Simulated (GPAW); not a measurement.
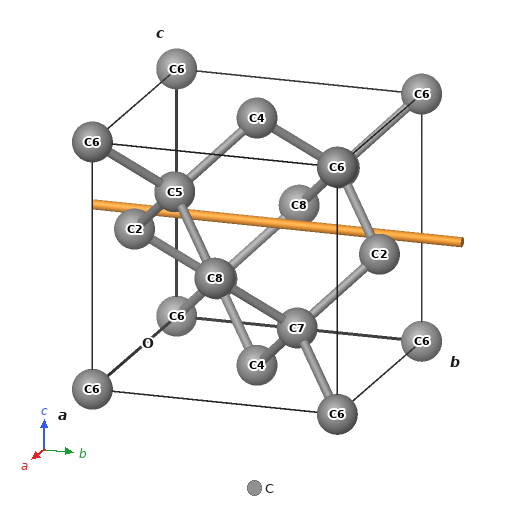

For C, an entry of the Crystallography Open Database, as set up for an electronic-structure calculation: the coloured rod is the axis of a symmetry operation of the crystal. The drawing is computed from the coordinates (standard cell, symmetry found to 0.002 Å).

a = 3.567 Å, b = 3.567 Å, c = 3.567 Å, α = 90.00°, β = 90.00°, γ = 90.00°.

| atom | x | y | z |
| --- | --- | --- | --- |
| C1 | 0.2500 | 0.2500 | 0.2500 |
| C2 | 0.5000 | 0.0000 | 0.5000 |
| C3 | 0.2500 | 0.7500 | 0.7500 |
| C4 | 0.5000 | 0.5000 | 0.0000 |
| C5 | 0.7500 | 0.2500 | 0.7500 |
| C6 | 0.0000 | 0.0000 | 0.0000 |
| C7 | 0.7500 | 0.7500 | 0.2500 |
| C8 | 0.0000 | 0.5000 | 0.5000 |

Take the operation x, y, z → z−1/4, y+1/4, −x+3/4.

Question: What kind of operation is it, and where does it lie?

Answer: It is a 4₁ screw rotation with translation (0, 1/4, 0), about the line along [0 1 0] through (1/4, 1/2, 1/2).

Question: Onto which atom does it carry each atom (up to whole multiples of a, b and c)?

Answer: C1 → C8, C2 → C1, C3 → C2, C4 → C7, C5 → C4, C6 → C5, C7 → C6, C8 → C3.

A run of the PBE single point behind this (2 atoms in its input) took 15 s of wall time on one thread of Intel Xeon Platinum 8488C (Sapphire Rapids). The host was shared with other jobs, which can slow a run.
